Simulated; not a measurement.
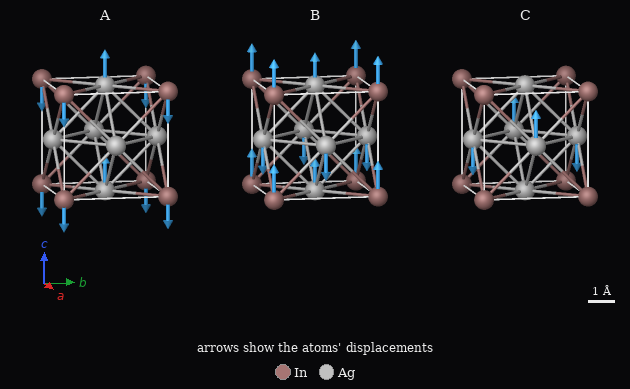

Modes of a crystal of InAg3, space group Pm-3m (No. 221), at the zone centre (one member of each degenerate set). The blue arrows give the relative displacements of the atoms. The picture is a ball-and-stick view of the cell of the calculation, seen slightly off an axis.

Computed with DFT PBEsol, scalar-relativistic, plane waves, PAW.

The frequencies depend somewhat on the k-mesh and the smearing.

Which are infrared-active and which Raman-active?

Answer. A is T₁u, infrared-active by symmetry (103 cm⁻¹). B is T₁u, infrared-active by symmetry (157 cm⁻¹). C is T₂u, silent by symmetry (neither infrared- nor Raman-active) (97 cm⁻¹). The crystal has a centre of inversion, so no mode is both. In a metal the free carriers screen the infrared response.

A run of the PBEsol phonon calculation behind this needed 4.7 min of wall time on one thread of Arm Neoverse V1, with a peak memory of 2 GiB. The host was shared with other jobs. The program was a development build.
